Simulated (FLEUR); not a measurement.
# KF: 5 runs along one coordinate

System: KF (Fm-3m, 2 atoms in the cell).
Method: Kohn-Sham DFT of a periodic cell, LDA, all-electron, no spin polarisation (FLEUR MaX-R8.1 (later development tree)).

The 5 runs differ only in the geometry, by an even scaling of the cell at fixed fractional positions. The structure derives from an entry of the Crystallography Open Database.

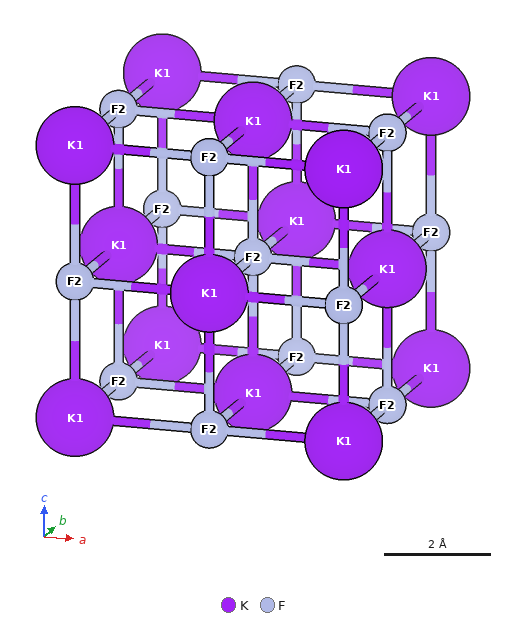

Figure 1. The structure of run 3 (ball-and-stick view of the cell 4 times as large as that of the calculation, set on its symmetry axes, seen slightly off an axis; atoms are numbered from 1 in the order of the input).

## Input of run 3
```
<?xml version="1.0" encoding="UTF-8" standalone="no"?>
<fleurInput fleurInputVersion="0.39">
   <comment>
      KF                                                                                                  
   </comment>
   <calculationSetup>
      <cutoffs Kmax="4.1" Gmax="12.7" GmaxXC="12.7" numbands="0"/>
      <scfLoop itmax="60" minDistance="0.00001" maxIterBroyd="15" imix="Anderson" alpha="0.05" precondParam="0.0" spinf="2.0" sdNocoIR="T"/>
      <coreElectrons ctail="T" frcor="F" kcrel="0" coretail_lmax="0"/>
      <xcFunctional name="vwn" relativisticCorrections="F"/>
      <magnetism jspins="1"/>
      <soc l_soc="F" theta="0.0" phi="0.0" spav="F"/>
      <expertModes spex="0" secvar="F"/>
      <geometryOptimization l_f="F" forcealpha="1.0" forcemix="BFGS" epsdisp="0.00001" epsforce="0.00001"/>
      <ldaU l_linMix="F" mixParam="0.05" spinf="1.0"/>
   </calculationSetup>
   <cell>
      <bzIntegration valenceElectrons="16.0" mode="hist" fermiSmearingEnergy="0.00183747">
         <kPointListSelection listName="default-1"/>
         <!-- k-points included here -->
         <xi:include xmlns:xi="http://www.w3.org/2001/XInclude" href="kpts.xml"> </xi:include>
      </bzIntegration>
      <!-- symmetry operations included here -->
      <xi:include xmlns:xi="http://www.w3.org/2001/XInclude" href="sym.xml"> </xi:include>
      <bulkLattice scale="1.0000000000">
         <bravaisMatrix>
            <row-1>    0.0000000000000000     5.0490647460125100     5.0490647460125100</row-1>
            <row-2>    5.0490647460125100     0.0000000000000000     5.0490647460125100</row-2>
            <row-3>    5.0490647460125100     5.0490647460125100     0.0000000000000000</row-3>
         </bravaisMatrix>
      </bulkLattice>
   </cell>
   <atomSpecies>
      <species name="Potassium (K)" element="K" atomicNumber="19">
         <mtSphere radius="2.57" gridPoints="877" logIncrement="0.014"/>
         <atomicCutoffs lmax="10" lnonsphr="10"/>
         <electronConfig flipSpins="F">
            <coreConfig>(1s1/2) (2s1/2) (2p1/2) (2p3/2)</coreConfig>
            <valenceConfig>(3s1/2) (3p1/2) (3p3/2) (4s1/2)</valenceConfig>
            <stateOccupation state="(4s1/2)" spinUp="0.500000" spinDown="0.500000"/>
         </electronConfig>
         <energyParameters s="4" p="3" d="3" f="4"/>
         <lo type="SCLO" l="0" n="3" eDeriv="0"/>
         <lo type="HELO" l="1" n="4" eDeriv="0"/>
         <lo type="HELO" l="1" n="4" eDeriv="1"/>
         <lo type="SCLO" l="2" n="3" eDeriv="2"/>
         <lo type="SCLO" l="3" n="4" eDeriv="2"/>
      </species>
      <species name="Fluorine (F)" element="F" atomicNumber="9">
         <mtSphere radius="1.97" gridPoints="671" logIncrement="0.016"/>
         <atomicCutoffs lmax="8" lnonsphr="8"/>
         <electronConfig flipSpins="F">
            <coreConfig>(1s1/2)</coreConfig>
            <valenceConfig>(2s1/2) (2p1/2) (2p3/2)</valenceConfig>
            <stateOccupation state="(2p1/2)" spinUp="0.833333" spinDown="0.833333"/>
            <stateOccupation state="(2p3/2)" spinUp="1.666667" spinDown="1.666667"/>
         </electronConfig>
         <energyParameters s="2" p="2" d="3" f="4"/>
         <lo type="SCLO" l="0" n="2" eDeriv="2"/>
         <lo type="SCLO" l="1" n="2" eDeriv="2"/>
         <lo type="SCLO" l="2" n="3" eDeriv="2"/>
      </species>
   </atomSpecies>
   <atomGroups>
      <atomGroup species="Potassium (K)">
         <relPos label="                   1">.0000000000 .0000000000 .0000000000</relPos>
         <force calculate="T" relaxXYZ="TTT"/>
      </atomGroup>
      <atomGroup species="Fluorine (F)">
         <relPos label="                   2">1.000/2.000 1.000/2.000 1.000/2.000</relPos>
         <force calculate="T" relaxXYZ="TTT"/>
      </atomGroup>
   </atomGroups>
   <output dos="F" band="F" slice="F">
      <checks vchk="F" cdinf="F"/>
      <bandDOS minEnergy="-.5*Htr" maxEnergy="0.5*Htr" sigma="0.015" storeEVData="T"/>
      <vacuumDOS vacdos="F" integ="F" star="F" nstars="0" locx1="0.0" locy1="0.0" locx2="0.0" locy2="0.0" nstm="0" tworkf="0.0"/>
      <unfoldingBand unfoldBand="F" supercellX="1" supercellY="1" supercellZ="1"/>
      <plotting iplot="0" polar="F">
         <plot TwoD="T" vec1="  1.0  0.0  0.0" vec2="  0.0  1.0  0.0" vec3="  0.0  0.0  1.0" zero="  0.0  0.0  0.0" file="plot"/>
      </plotting>
      <chargeDensitySlicing numkpt="0" minEigenval="0.0" maxEigenval="0.0" nnne="0" pallst="F"/>
      <specialOutput eonly="F"/>
      <moessbauerParams electricFieldGradient="T" isomerShift="T" coreHyperfine="T" valenceHyperfine="T"/>
      <magneticCircularDichroism mcd="F" energyLo="-10.0" energyUp="0.0"/>
   </output>
  <!-- We include the file relax.xml here to enable relaxations (see documentation) -->
  <xi:include xmlns:xi="http://www.w3.org/2001/XInclude" href="relax.xml"> <xi:fallback/> </xi:include>
</fleurInput>
```

Command:
```bash
inpgen -f crystal.txt -profile fastHighL; fleur_MPI
```

Run 2 has the same physical settings and fractional positions; its lattice vectors (Å) are:
```
   0.000000    2.635739    2.635739
   2.635739    0.000000    2.635739
   2.635739    2.635739    0.000000
```

## Results, with one run withheld

| run | volume per atom (Å³) | free energy per atom, from the lowest run given (meV) | gap on the mesh (eV) |
| --- | --- | --- | --- |
| 1 | 17.929 | 0.00 | 6.13 |
| 2 | 18.311 | ? | ? |
| 3 | 19.074 | 18.99 | 5.80 |
| 4 | 19.837 | 37.95 | 5.61 |
| 5 | 20.218 | 48.89 | 5.52 |

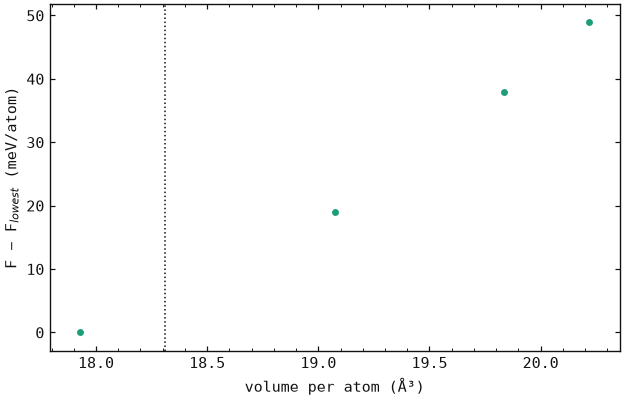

Figure 2. Free energy per atom of the runs given; the dotted line marks run 2.

Fit the runs given and predict run 2.

A quadratic polynomial in V^(−2/3) (the Birch–Murnaghan form), fitted to the 4 runs given, misses them by at most 0.01 meV per atom. With x = V^(−2/3) − 0.13932 Å⁻², it reads F = 22.511 − 4793.9 x + 2.123e+05 x² (meV per atom). At run 2 it gives 4.88 meV per atom, and the run itself gives 4.79. The fit has no minimum inside this range. The gap on the mesh goes, without turning, from 6.13 eV in run 1 to 5.52 eV in run 5; run 2 has 6.01 eV. These are gaps of this functional on this mesh, which can miss the band edges; they aren't the measured gap.

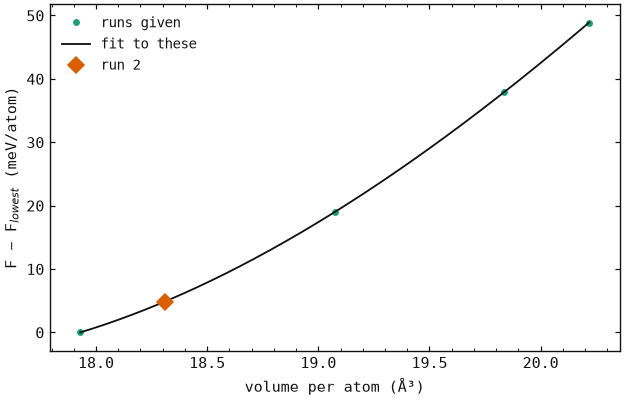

Figure 3. The fit and the withheld run.

## Output (run 2)
```
Welcome to FLEUR        (www.flapw.de)
      MaX-Release 8.1          (www.max-centre.eu)

 ========== k-point set info ==========
 Selected k-point list: default-1
 k-point list type: mesh
 9 x 9 x 9
 Number of k points: 35

 ------------Calculation Setup---------------------------
 Number of MPI-tasks      :            1
 Number of PE/node        :            1
 Number of OMP-threads    :            1
 Most efficient MPI parallelization for:
           1           5           7          35
 Additional eigenvalue parallelization possible
 Number of basis functions:          372
 Approximate size of matrices (H+S) per k-point:         0.002 GB
 --------------------------------------------------------

 Iteration:     1   Distance:      14.50502095 me/bohr^3

 Iteration:     2   Distance:      12.19328668 me/bohr^3

 Iteration:     3   Distance:       3.94345631 me/bohr^3

 Iteration:     4   Distance:       6.65375436 me/bohr^3

 Iteration:     5   Distance:       2.04510399 me/bohr^3

 Iteration:     6   Distance:       0.47399383 me/bohr^3

 Iteration:     7   Distance:       0.08576058 me/bohr^3

 Iteration:     8   Distance:       0.15777147 me/bohr^3

 Iteration:     9   Distance:       0.02665292 me/bohr^3

 Iteration:    10   Distance:       0.01087251 me/bohr^3

 Iteration:    11   Distance:       0.00360824 me/bohr^3

 Iteration:    12   Distance:       0.00019706 me/bohr^3

 Iteration:    13   Distance:       0.00017042 me/bohr^3

 Iteration:    14   Distance:       0.00000233 me/bohr^3

 ********************************************************************
 Run finished successfully
 Stop message:
   all done
 ********************************************************************
```

Time and hardware: 5 timed runs behind this (LDA equation of state; inputs of 2 atoms) took 26 to 28 s of wall time each (median 27 s), on one thread of Intel Xeon Platinum 8375C (Ice Lake). The hosts were shared with other jobs, which can slow a run.
